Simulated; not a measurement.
System: BaAl₄, space group I4/mmm (No. 139).

The cell holds 5 atoms.

Calculation: volume and cell lengths of one structure relaxed by several density functionals; plane waves with PAW datasets, Γ-centred k mesh. All runs: no spin polarisation.

- occupations: Gaussian
- smearing width: 0.1 eV

The space group named is that of the starting cell.

What does the calculation give for the volume by functional? The cases: PBE+D3(BJ); LDA; PBE.

LDA gives 22.33 Å³/atom, PBE+D3(BJ) 22.76 Å³/atom and PBE 23.66 Å³/atom.

| functional | volume (Å³/atom) |
| --- | --- |
| PBE+D3(BJ) | 22.76 |
| LDA | 22.33 |
| PBE | 23.66 |

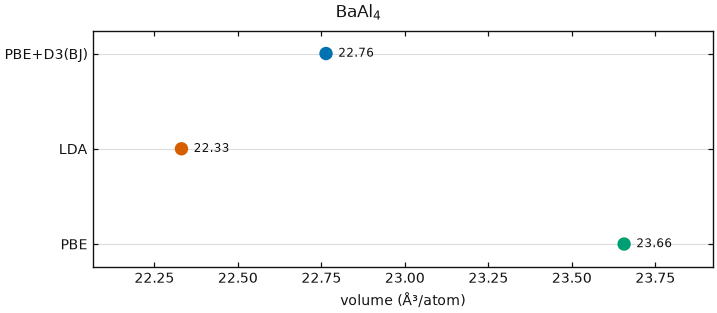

Timing: 3 of the runs behind this (inputs of 5 atoms) needed 32 to 96 s of wall time each, on 1 to 2 threads of AMD EPYC 7R43 (Zen 3) or Arm Neoverse V2. The hosts were shared with other jobs. The program was a development build.
